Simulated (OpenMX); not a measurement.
# A series of single points on Na

System: Na (I4/mmm, 1 atom in the cell).
Method: Kohn-Sham DFT of a periodic cell, PBE, OpenMX 2013 PBE set, no spin polarisation (OpenMX 3.8.5).

The 7 runs differ only in the geometry, by an even scaling of the cell at fixed fractional positions. The structure derives from a Materials Project entry.

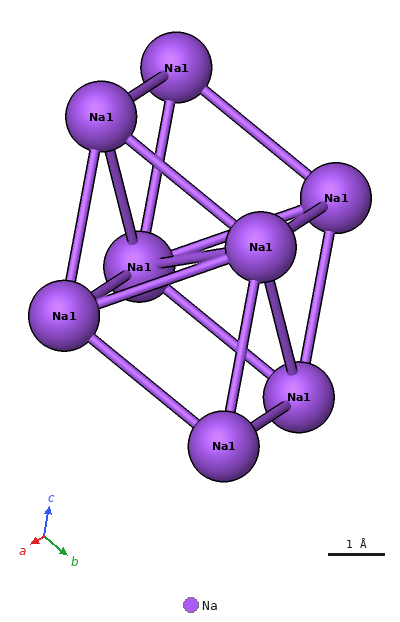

Figure 1. The structure of run 4 (ball-and-stick view of the cell of the calculation, seen slightly off an axis; atoms are numbered from 1 in the order of the input).

**Input of run 4**
```
System.CurrrentDirectory             ./
System.Name                          Na
DATA.PATH                            ./DFT_DATA13
level.of.stdout                      1
level.of.fileout                     0
Species.Number                       1
<Definition.of.Atomic.Species
  Na  Na9.0-s3p2d1           Na_PBE13
Definition.of.Atomic.Species>

Atoms.Number                         1
Atoms.SpeciesAndCoordinates.Unit     FRAC
<Atoms.SpeciesAndCoordinates
    1  Na    0.0000000000    0.0000000000    0.0000000000   4.500  4.500
Atoms.SpeciesAndCoordinates>

Atoms.UnitVectors.Unit               Ang
<Atoms.UnitVectors
    -1.8882910800    1.8882910800    2.6372766800
     1.8882910800   -1.8882910800    2.6372766800
     1.8882910800    1.8882910800   -2.6372766800
Atoms.UnitVectors>

scf.XcType                           GGA-PBE
scf.SpinPolarization                 off
scf.ElectronicTemperature            580.226
scf.energycutoff                     500.0
scf.maxIter                          100
scf.EigenvalueSolver                 band
scf.Kgrid                            11 11 11
scf.Mixing.Type                      rmm-diisk
scf.Init.Mixing.Weight               0.05
scf.Min.Mixing.Weight                0.001
scf.Max.Mixing.Weight                0.3
scf.Mixing.History                   25
scf.Mixing.StartPulay                8
scf.criterion                        1.0e-8
scf.stress.tensor                    on
MD.Type                              nomd
```

Command:
```bash
openmx Na.dat -nt 1 > Na.std
```

Run 2 has the same physical settings and fractional positions; its lattice vectors (Å) are:
```
  -1.862771    1.862771    2.601633
   1.862771   -1.862771    2.601633
   1.862771    1.862771   -2.601633
```

**Results, with one run withheld**

```tsv
run	volume per atom (Å³)	free energy per atom, from the lowest run given (meV)
1	35.357	6.26
2	36.110	?
3	36.862	1.25
4	37.614	0.22
5	38.367	0.00
6	39.119	0.55
7	39.871	1.75
```

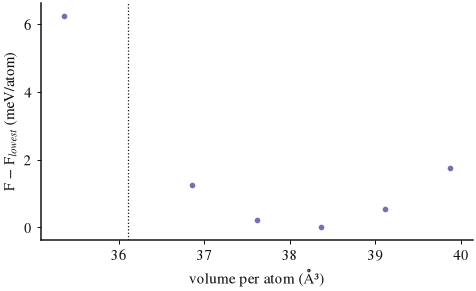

Figure 2. Free energy per atom of the runs given; the dotted line marks run 2.

What should run 2 give?

A cubic polynomial in V^(−2/3) (the Birch–Murnaghan form), fitted to the 6 runs given, misses them by at most 0.01 meV per atom. With x = V^(−2/3) − 0.08876 Å⁻², it reads F = 0.079462 + 328.7 x + 2.8729e+05 x² + 1.2848e+06 x³ (meV per atom). At run 2 it gives 3.23 meV per atom, and the run itself gives 3.15. The fit has its minimum at 38.186 Å³ per atom, where V d²F/dV² gives 8.27 GPa. Cell shape and fractional positions are held, so this is the stiffness under even scaling; the relaxed bulk modulus wasn't computed.

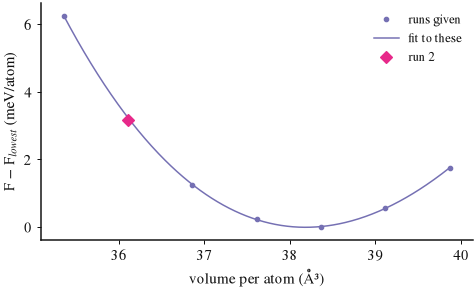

Figure 3. The fit and the withheld run.

**Some lines of the output (run 2)**
```
[...]
  Cell_Volume =    243.680798683225 (Bohr^3)
        Total energy (Hartree) at MD = 1
   kloop=0
   kloop=1
   kloop=665
```

Notes: With a small basis of atomic orbitals these values can differ much from converged plane-wave results.

Timing: 7 timed runs behind this (PBE single point) took 59 to 72 s of wall time each (median 65 s), on one thread of Arm Neoverse N1. The hosts were shared, so the times are rough.
